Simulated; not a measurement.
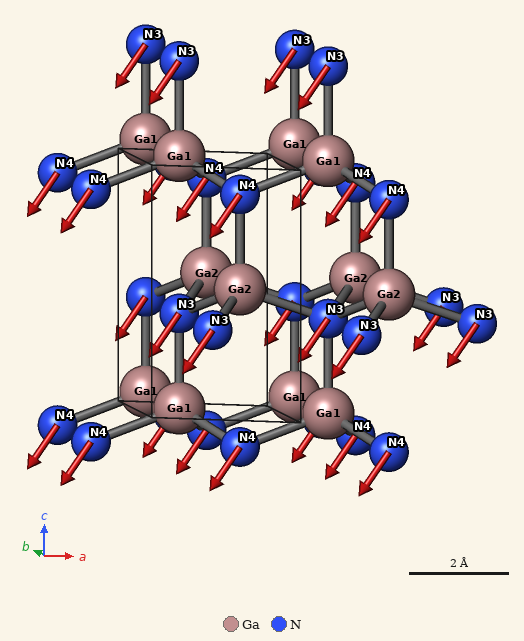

A scan of a crystal of GaN (P6_3mc): the whole N sublattice is shifted rigidly, towards the nearest copy of atom 4 (N) at 3.169 Å, all else fixed. The picture shows the reference cell. The red arrows give the direction of positive displacement. A ball-and-stick model of the cell of the calculation, repeated 2 × 2 × 1 with one cell outlined, seen slightly off an axis.

All numbers below come from DFT PBE, scalar-relativistic, plane waves, PAW. Set-up: plane-wave cutoff 420 eV; k-point mesh 12 × 12 × 6; occupations gaussian; smearing width 0.05 eV; no spin polarisation. Energies (free energies at the smearing named) are counted from the cell as listed in its source, which wasn't relaxed.

Input file:
```yaml
crystal:
  lattice:
    - [3.1799996605, 0.0, 0.0]
    - [-1.5899998303, 2.75396049, 0.0]
    - [0.0, 0.0, 5.166]
  atoms:
    - { symbol: Ga, position: [0.3333333333, 0.6666666667, 0.0] }
    - { symbol: Ga, position: [0.6666666667, 0.3333333333, 0.5] }
    - { symbol: "N", position: [0.3333333333, 0.6666666667, 0.375] }
    - { symbol: "N", position: [0.6666666667, 0.3333333333, 0.875] }
basis:
  ecutwfc: 420
kpoints:
  mp_grid: { grid: [12, 12, 6] }
hamiltonian:
  xc: pbe
scf:
  occupations: { method: gaussian, width: 0.05 }
output:
  forces: true
  stress: true
  eigenvalues: true
```

Run as
```bash
dft run input.yaml --threads 1 --pin off --max-ram 1228MiB --backend cpu --events-out ev --progress --plain --runs-dir out
```

> Predict the energy profile (the displacement: −0.100, −0.050, 0.000, 0.025, 0.075 Å).

```
displacement (Å)  E − E(ref) (meV/cell)
          −0.100                  103.7
          −0.050                   20.7
           0.000                    0.0
           0.025                   13.7
           0.075                   91.0
```

The lowest computed point lies at the displacement 0.00 Å (0.0 meV/cell). At the ends of the scan the energy is 103.7 meV/cell (−0.10 Å) and 91.0 meV/cell (0.075 Å). A fit over the points gives a curvature at zero of about 26 eV/Å² per cell. At the highest point the shortest interatomic distance is 1.86 Å, against 1.94 Å in the reference. The distortion takes the space group from P6_3mc to Cm.

Timing: 4 of the runs behind this (PBE single point; inputs of 4 atoms) took 9.2 to 10 s of wall time each, on one thread (processor not recorded). The program was a development build.
